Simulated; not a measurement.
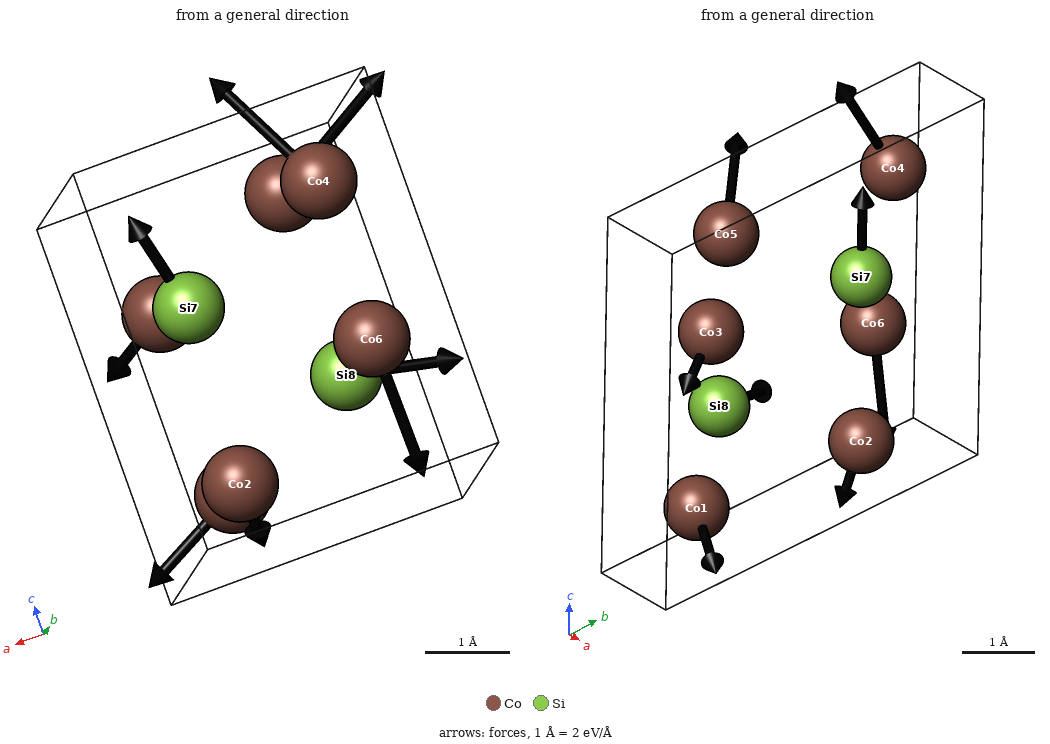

Spheres-only drawing of the structure, looking from two general directions. Atoms at the boundary of the cell (the run's own, in a reduced setting) (the box) are drawn once for each face, edge or corner they touch. The arrows are the computed forces on the atoms.

System: Co3Si. All computed values are from the program, DFT PBEsol, scalar-relativistic, plane waves, PAW. Settings: a cutoff energy of 420 eV, k-points about 0.17 Å⁻¹ apart, Gaussian smearing of 0.15 eV, no spin polarisation (a spin-restricted run, not always the ground state).

> Is the structure at a minimum of the energy?

No. The atoms still feel forces of up to about 3.1 eV/Å, far above a usual threshold of 0.01 to 0.03 eV/Å.

> State the average force for each kind of atom.

Mean magnitudes: about Co 2.3 eV/Å, Si 2.2 eV/Å.

The starting point was a structure listed in the Materials Project. The cell was then strained or its atoms displaced on purpose. It was run through an electronic-structure code as a DFT input.

The PBEsol single point behind this (8 atoms in its input) took 71 s on 2 threads of AMD EPYC 9R45 (Zen 5), with a peak memory of 2.7 GiB. Launch command: `dft run input.yaml --threads 2 --pin off --max-ram 5120MiB --backend cpu --events-out ev --progress --plain --runs-dir out`. The host was shared, and the program was a development build.
